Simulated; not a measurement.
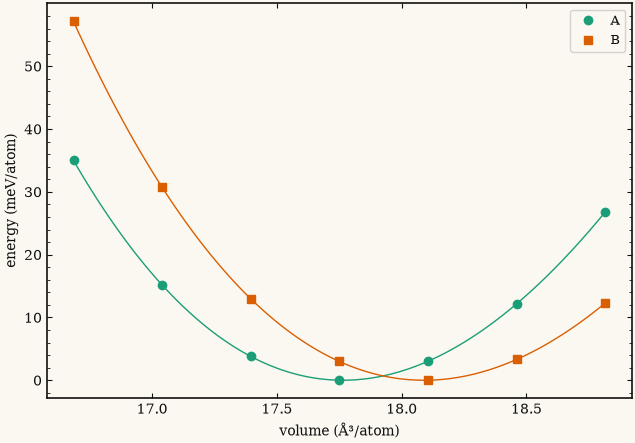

The figure compares two calculations of the energy against volume, each curve from its own zero. The first is for MoS₂, space group R-3m (No. 166).

The cell holds 3 atoms.

Method: all-electron LAPW DFT, no spin polarisation; energies at scaled volumes of the given cell, shape and fractions fixed, counted from the fit's minimum, third-order Birch-Murnaghan fit. Level: LDA.

```
         setting                                   value
          k mesh                                10×10×10
     occupations                             Fermi–Dirac
  smearing width                                 0.05 eV
      potentials  all electron LAPW, scalar relativistic
program settings               basis error eV/atom 0.002
```

In the second, the level changes from LDA to PBEsol.

> Which of A and B is the second calculation, and what did the change do?

B. The equilibrium volume rises from 17.76 to 18.09 Å³/atom (+1.9 %) and the bulk modulus falls from 153 to 145 GPa (−5.2 %).

For both, limits of the calculation: shape and atomic fractions are frozen while scaling, which makes layered, chain and framework solids too stiff.

V0 and the bulk modulus come from third-order Birch–Murnaghan fits.

Wall time of the runs with 3 atoms in the input: LDA equation of state, 53 s on 2 threads of AMD EPYC 9R45 (Zen 5); PBEsol equation of state, 3.1 min on 2 threads of Arm Neoverse V1. The times give a sense of scale, and aren't a controlled comparison. The hosts were shared with other jobs. The program was a development build.
